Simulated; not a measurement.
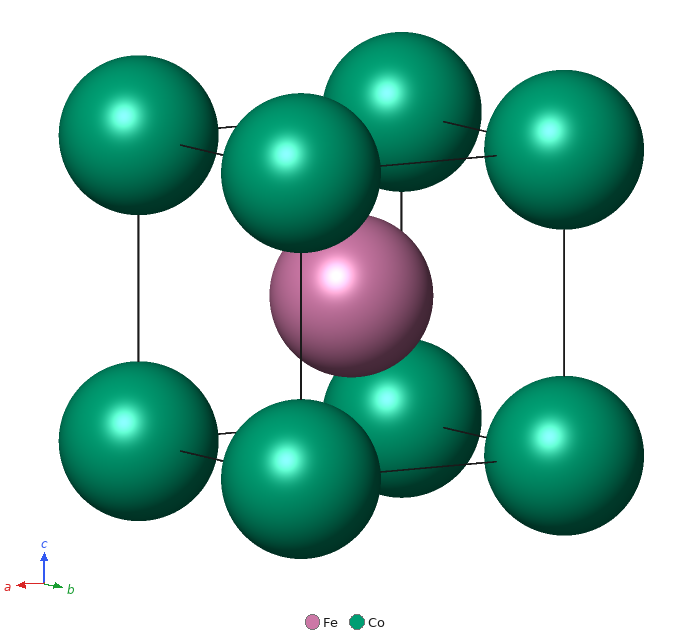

Shown here is a spheres-only view of the crystal, taken from a general direction. The edges of the conventional unit cell are marked. Cell: a = 2.816 Å, b = 2.816 Å, c = 2.816 Å, α = 90.00°, β = 90.00°, γ = 90.00°.

Explain the picture.

Its composition is FeCo. It belongs to space group Pm-3m (No. 221) and has a primitive cubic lattice. It belongs to the family called caesium chloride (CsCl, B2) type. Counting shared atoms by their share gives 1 Fe, 1 Co, or 2 atoms. About every Fe there are eight Co in a cubic arrangement at about 2.4 Å. Each Co has eight Fe in a cubic arrangement at about 2.4 Å. Some metal-metal contacts may not be counted.

It goes back to a structure based on an entry of the Crystallography Open Database. The cell was then strained or its atoms displaced on purpose. A calculation with the program used it as input.

At this level of theory the cell isn't at rest (compressed, at 7 GPa), so its distances can differ from those at equilibrium, the more so the softer the solid.

Timing: a run of the PBE single point behind this (2 atoms in its input) took 12 s on one thread of Arm Neoverse V1. Command: `dft run input.yaml --threads 1 --pin off --max-ram 2560MiB --backend cpu --events-out ev --progress --plain --runs-dir out`. The host was shared, so the time is rough. The program was a development build.
